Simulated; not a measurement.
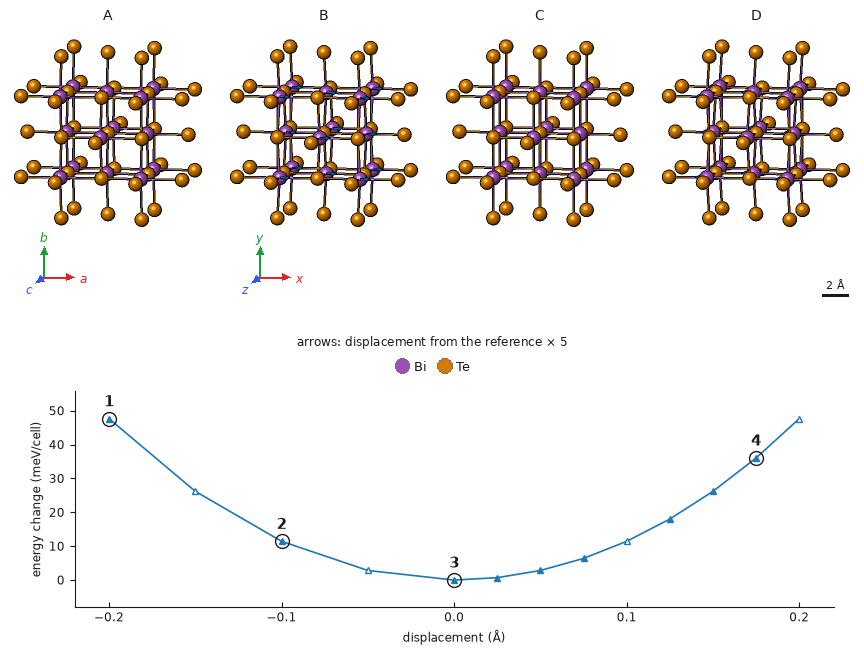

A scan of solid BiTe (Fm-3m): the whole Bi sublattice is shifted rigidly, along Cartesian [1 0 0], all else fixed. The frames are shuffled; the numbered points of the plot belong to them. Hollow markers are points alike by symmetry, not computed again. Style: ball-and-stick. Shown: the conventional cell (4 times the calculation's cell), along the c axis, with a slight tilt. Blue arrows: displacements from the reference. Lengths and directions refer to the drawn axes.

Method: DFT PBEsol, scalar-relativistic, plane waves, PAW. (plane-wave cutoff 420 eV; k-point mesh 14 × 14 × 14; occupations gaussian; smearing width 0.15 eV; no spin polarisation). Energies (free energies at the smearing named) are counted from the cell as listed in its source, which wasn't relaxed.

**Which frame belongs to which numbered point?**

Point 1 is frame D (the displacement −0.20 Å, 47.7 meV/cell); 2 is frame A (the displacement −0.10 Å, 11.4 meV/cell); 3 is frame C (the displacement 0.00 Å, 0.0 meV/cell); 4 is frame B (the displacement 0.175 Å, 36.1 meV/cell). The lowest computed point lies at the displacement 0.00 Å (0.0 meV/cell). The end points stand at 47.7 meV/cell (−0.20 Å) and 47.7 meV/cell (0.20 Å). A fit over the points gives a curvature at zero of about 2.3 eV/Å² per cell. The well is symmetric. At the highest point the shortest interatomic distance is 3.04 Å, against 3.23 Å in the reference. The distortion takes the space group from Fm-3m to I4mm.

Time and hardware: 9 of the runs behind this (PBEsol single point; inputs of 2 atoms) took 4.4 to 19 s of wall time each (median 14 s), on one thread of Intel Xeon 6975P-C (Granite Rapids). Launch command: `dft run input.yaml --threads 1 --pin off --max-ram 2560MiB --backend cpu --events-out ev --progress --plain --runs-dir out`. The hosts were shared with other jobs. The program was a development build.
